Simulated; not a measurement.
Consider Pt.

```xyz
4
Lattice="2.6707 0.0000 0.0000 0.0000 4.8145 0.0000 0.0000 0.0000 4.7068" Properties=species:S:1:pos:R:3 pbc="T T T"
Pt    1.3353    0.8024    3.5301
Pt    0.0000    3.2097    3.5301
Pt    0.0000    1.6048    1.1767
Pt    1.3353    4.0121    1.1767
```

Space group Cmcm; a structure from a database of computed crystals, not necessarily the ambient phase; changed on purpose from its base cell (strain -0.0200 x Voigt [1, -1, 0, 0, 0, 0], atoms carried along).

All numbers below come from DFT PBEsol, scalar-relativistic, plane waves, PAW.

Predict the valence pseudo-density and electron localisation function between the atoms.

Pt–Pt (2.67 Å): the density is about 0.46 e/Å³ at the midpoint; the ELF is about 0.30 at the midpoint; no shared electron pair shows on this line.
Pt–Pt (2.75 Å): ρ at the midpoint is about 0.4 e/Å³; the ELF is about 0.30 at the midpoint (no shared electron pair shows on this line).

Does the calculation make it a metal, or give it a gap?

It has no gap at the Fermi level in this calculation.

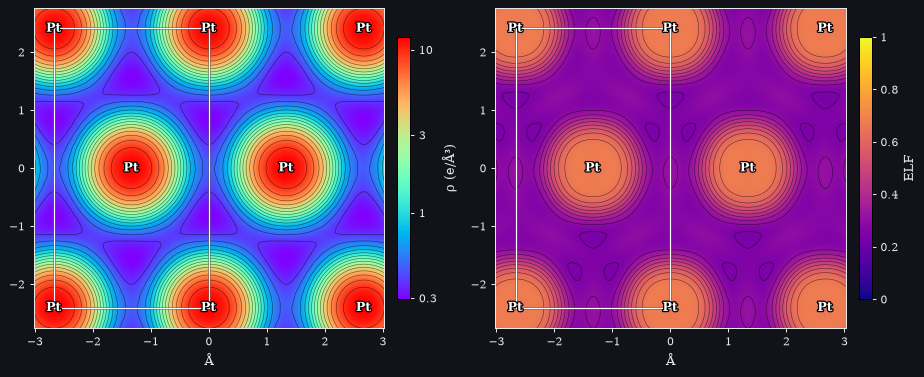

Computed valence pseudo-density and electron localisation function on the (001) plane of the conventional cell, in this order. 

Core electrons are frozen (PAW), and the valence fields are smoothed inside the atomic spheres.

The PBEsol single point behind this (2 atoms in its input) took 70 s of wall time on one thread of Arm Neoverse N1, with a peak memory of 0.81 GiB. The command was `dft run input.yaml --threads 1 --pin off --max-ram 2560MiB --backend cpu --events-out ev --progress --plain --runs-dir out`. The host was shared with other jobs. The program was a development build.
